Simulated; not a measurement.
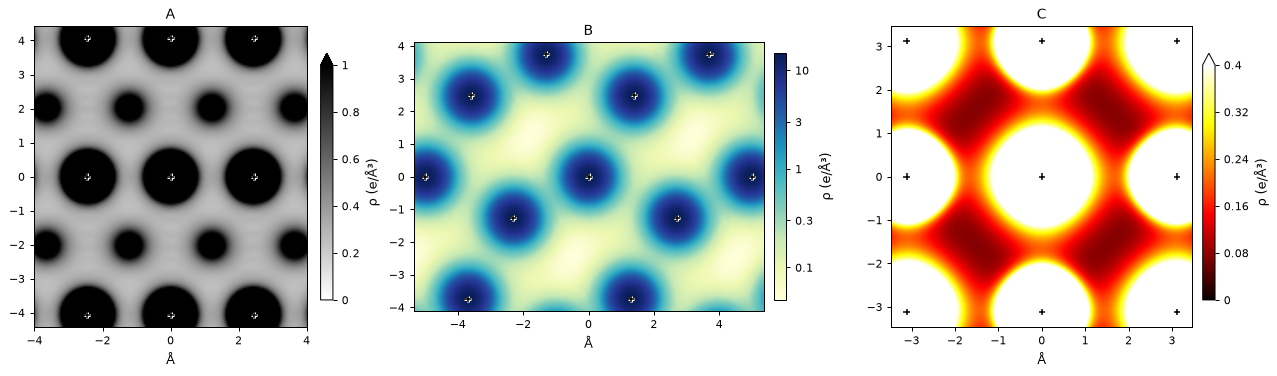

The valence electron density of 3 systems, each on a plane through atoms (crosses mark nuclei in the plane).

Theory: Kohn-Sham DFT of a periodic cell, PBEsol, built-in PAW.

System 1: Ni, the (100) plane of the conventional cell. Space group P6₃/mmc; a cell that goes back to a database of computed crystals (as listed there, or changed since), not necessarily the ambient phase; computed pressure about −3 GPa in this cell; spin-polarised.

```xyz
2
Lattice="2.4480 0.0000 0.0000 -1.2240 2.1201 0.0000 0.0000 0.0000 4.0728" Properties=species:S:1:pos:R:3 pbc="T T T"
Ni    1.2240    0.7067    3.0546
Ni    0.0000    1.4134    1.0182
```

System 2: Au, the (11̄0) plane of the conventional cell. Space group P-1; a cell that goes back to a database of computed crystals (as listed there, or changed since), not necessarily the ambient phase; not relaxed (largest force 0.4 eV/Å); computed pressure about −3 GPa in this cell.

```cif
data_structure
_symmetry_space_group_name_H-M 'P 1'
_symmetry_Int_Tables_number 1
_cell_length_a 2.8155
_cell_length_b 2.8202
_cell_length_c 5.0045
_cell_angle_alpha 103.640
_cell_angle_beta 103.142
_cell_angle_gamma 90.263
_cell_volume 37.53
loop_
_atom_site_label
_atom_site_type_symbol
_atom_site_fract_x
_atom_site_fract_y
_atom_site_fract_z
_atom_site_occupancy
Au1 Au 0.67286 0.66596 0.27406 1
Au2 Au 0.32714 0.33404 0.72594 1
```

System 3: YSb, the (100) plane of the conventional cell. Space group Fm-3m; computed pressure about −3 GPa in this cell.

```cif
data_structure
_symmetry_space_group_name_H-M 'P 1'
_symmetry_Int_Tables_number 1
_cell_length_a 6.2310
_cell_length_b 6.2310
_cell_length_c 6.2310
_cell_angle_alpha 90.000
_cell_angle_beta 90.000
_cell_angle_gamma 90.000
_cell_volume 241.92
loop_
_atom_site_label
_atom_site_type_symbol
_atom_site_fract_x
_atom_site_fract_y
_atom_site_fract_z
_atom_site_occupancy
Sb1 Sb 0.00000 0.00000 0.00000 1
Sb2 Sb 0.50000 0.50000 0.00000 1
Sb3 Sb 0.50000 0.00000 0.50000 1
Sb4 Sb 0.00000 0.50000 0.50000 1
Y1 Y 0.50000 0.00000 0.00000 1
Y2 Y 0.00000 0.50000 0.00000 1
Y3 Y 0.00000 0.00000 0.50000 1
Y4 Y 0.50000 0.50000 0.50000 1
```

> Match each panel to its system.

Panel A is system 1, Ni: the plane holds Ni. Ni–Ni (2.45 Å): ρ is about 0.36 e/Å³ halfway. Panel B is system 2, Au: the plane holds Au. Au–Au (2.63 Å): ρ is about 0.46 e/Å³ halfway. Panel C is system 3, YSb: the plane holds Sb and Y. Y–Sb (3.12 Å): ρ is about 0.22 e/Å³ halfway.

Wall-clock times with 2 atoms in the input: PBEsol single point, 3.2 s on one thread of Intel Xeon at 2.3 GHz; PBEsol band structure (2 runs), 4.4 to 5.4 s each on 2 threads of Arm Neoverse V2. Launch command of the longest: `dft run input.yaml --threads 2 --pin off --max-ram 5632MiB --backend cpu --events-out ev --progress --plain --runs-dir out`. Each time covers all that its run computed. The hosts were shared, and the program was a development build.
